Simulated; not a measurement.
System: InP, space group P6_3mc (No. 186), 4 atoms in the cell.

```xyz
4
Lattice="4.2063 0.0000 0.0000 -2.1031 3.6427 0.0000 0.0000 0.0000 6.9051" Properties=species:S:1:pos:R:3 pbc="T T T"
In    2.1031    1.2142    3.4537
In    0.0000    2.4285    0.0012
P     2.1031    1.2142    6.0408
P     0.0000    2.4285    2.5882
```

Computed with an electronic-structure code: DFT PBE, scalar-relativistic, plane waves, PAW, no spin polarisation, 12×12×6 k mesh, 420 eV cutoff, Gaussian smearing of 0.02 eV.

Predict the main features of the band structure. The path is Γ–M–K–Γ–A–L–H–A|L–M|H–K.

The material is gapped. The gap along this path is 0.50 eV and direct: both edges lie at Γ. Two bands meet at the valence-band top at Γ: it is doubly degenerate (spin aside). The next level lies only 0.10 eV lower. The top valence band spans 2.2 eV and the lowest conduction band 2.8 eV. The direct gaps are 0.50 eV at Γ, 2.82 eV at M and 4.87 eV at K.

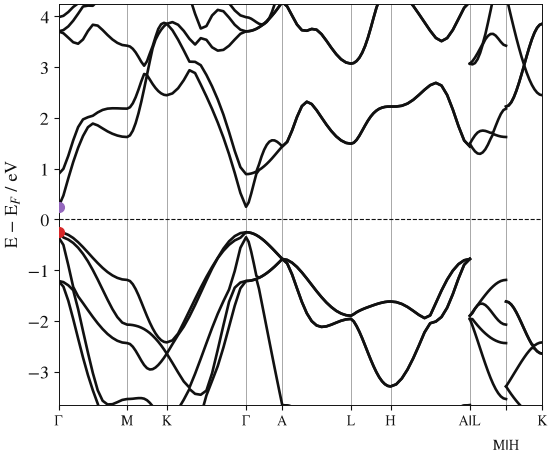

Band structure. Energies are counted from the Fermi level.

Run time: a run of the PBE single point behind this (4 atoms in its input) took 79 s on one thread of AMD EPYC 9R14 (Zen 4). The command was `dft run input.yaml --threads 1 --pin off --max-ram 2560MiB --backend cpu --events-out ev --progress --plain --runs-dir out`. The host was shared, and the program was a development build.
